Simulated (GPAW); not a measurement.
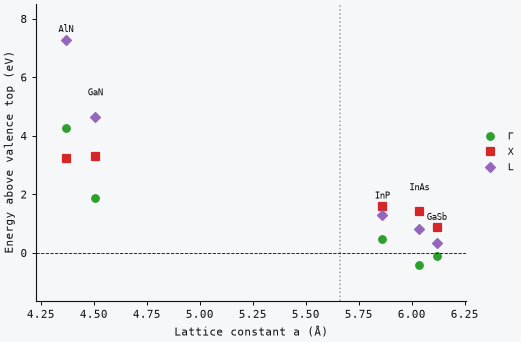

Lowest conduction level at each named k point, counted from the valence-band top at Γ, for six zincblende crystals against the lattice constant, each in its database cell. A negative value at Γ means that the s-like level, then filled, lies under the p-like triplet: the bands are inverted and there is no gap. All by GPAW with LDA, without spin-orbit coupling, no moments; potentials: the program's PAW data sets (release 1.2.1) made for this functional.

| compound | a (Å) | k mesh | Γ (eV) | X (eV) | L (eV) |
| --- | --- | --- | --- | --- | --- |
| AlN | 4.368 | 10×10×10 | 4.27 | 3.24 | 7.29 |
| GaN | 4.507 | 8×8×8 | 1.87 | 3.30 | 4.65 |
| InP | 5.861 | 8×8×8 | 0.48 | 1.60 | 1.31 |
| InAs | 6.036 | 8×8×8 | −0.40 | 1.41 | 0.80 |
| GaSb | 6.118 | 8×8×8 | −0.12 | 0.86 | 0.32 |

### AlAs (a = 5.661 Å, dotted line) is left out. Estimate its value at Γ.

A straight line through the other values at Γ gives 0.65 eV. The run gives 1.87 eV at Γ, 1.34 eV at X and 2.02 eV at L, so the line misses by 1.22 eV: a straight line in the lattice constant doesn't capture this level.

### With the valence top at Γ, which of these have their lowest conduction level there too?

GaN and InP (direct among these points); AlN has it at X and AlAs has it at X. InAs and GaSb are inverted, with no gap.

Spin-orbit coupling is left out, which matters for Sb, In and As. LDA, GGA and most meta-GGA functionals understate gaps. The usual form of AlN is wurtzite. The usual form of GaN is wurtzite. GaN: the potentials hold the d shell of Ga in the core, which widens gaps. Measured InAs has a positive gap at its own volume; this functional understates it. Measured GaSb has a positive gap at its own volume; this functional understates it. The cells aren't all at rest for this functional, so they lie at different pressures.

Wall times with 2 atoms in the input: LDA single point (2 runs), 4.4 to 15 s each; LDA band structure (4 runs), 23 to 45 s each. They ran on one thread of Arm Neoverse V1 or Arm Neoverse V2. This isn't a like-for-like benchmark. The hosts were shared, so the times are rough.
